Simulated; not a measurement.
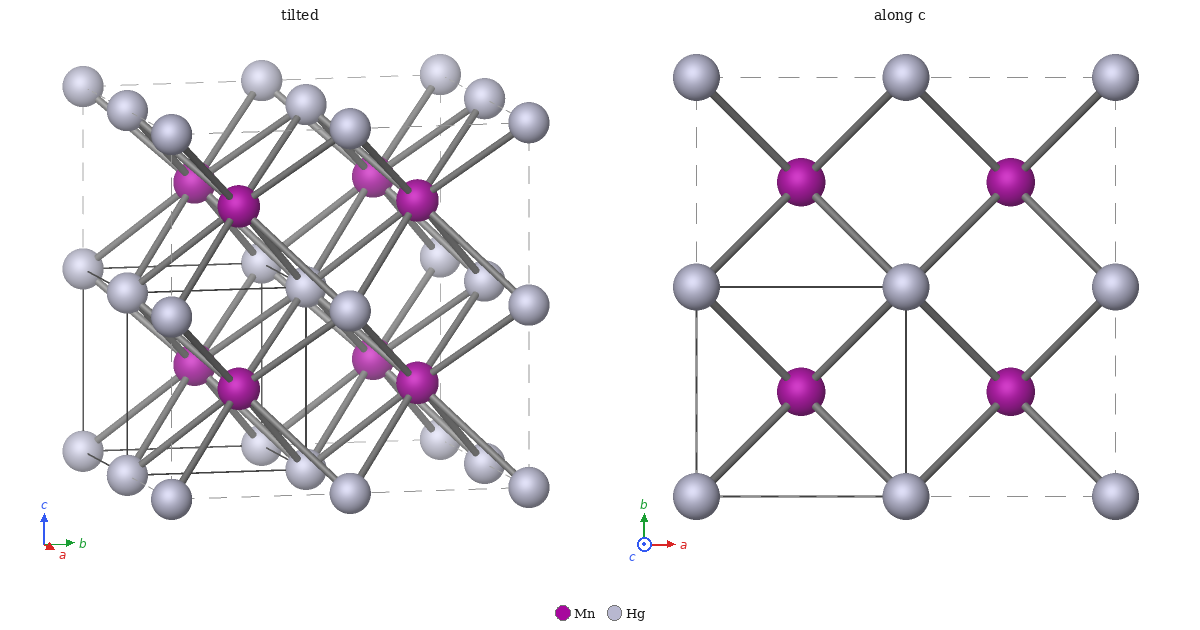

We look at a ball-and-stick model of the crystal slightly off an axis and along the c axis. Shown are 2×2×2 repeats of the conventional unit cell, one of them outlined in solid lines.

Characterise what is shown.

Formula: MnHg. It belongs to space group P4mm (No. 99) and has a primitive tetragonal lattice. Atoms per cell: 2 (1 Mn, 1 Hg). Each Mn is bonded to eight Hg in a cubic arrangement. Hg is coordinated by eight Mn in a cubic arrangement. The bonds build a three-dimensional framework.

The initial geometry was a structure as deposited in the Crystallography Open Database. The cell was then strained or its atoms displaced on purpose. It was the input of a calculation with the program.

Timing: the run behind this (2 atoms in its input) needed 21 s (wall time) on one thread (processor not recorded). The program was a development build.
